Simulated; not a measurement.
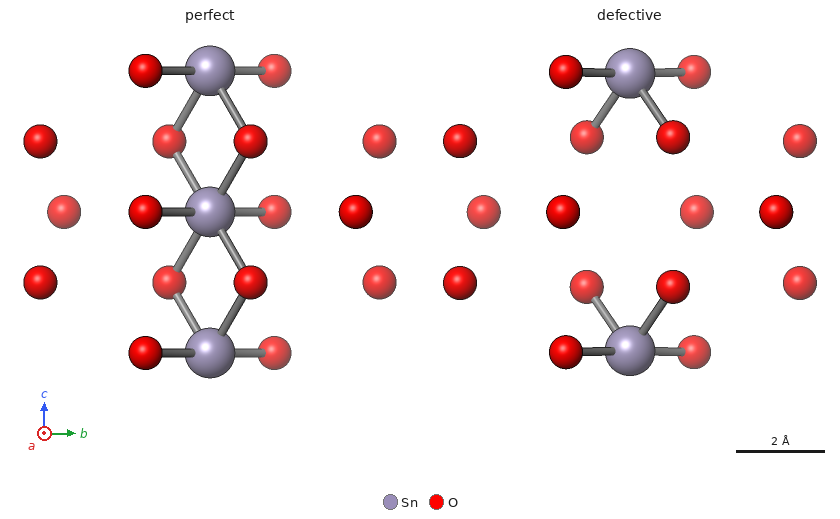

Left: perfect SnO$_{2}$. Right: the same region with one point defect, after relaxing the atoms in a supercell of 24 sites. Style: ball-and-stick. Shown: the atoms within 4.6 Å of one point, in a slice 3.4 Å thick across the line of sight, along the a axis.

Level of theory: DFT PBE, scalar-relativistic, plane waves, PAW. (plane-wave cutoff 420 eV; k-point mesh 3 × 3 × 3; occupations gaussian; smearing width 0.01 eV; collinear spin) The cell is small and the k-mesh coarse, so the numbers are rough. A uniform background neutralises the charged cell. The axes drawn are those of the host's conventional cell.

Question: What kind of defect was made?

Answer: A tin atom is taken out (a vacancy).

The charge state of the cell is −1.

Question: How does the lattice respond?

Answer: Around the empty Sn site the host had 6 O at 2.09 Å; after relaxation the nearest atoms are 6 O at 2.16 to 2.22 Å. Of the host's atoms, an oxygen atom moves furthest from its site, by 0.12 Å.

One of the runs behind this, the PBE single point (24 atoms in its input), needed 4.1 s on 4 threads of Intel Xeon Platinum 8488C (Sapphire Rapids), with a peak memory of 1.2 GiB. The machine was shared, and the program was a development build.
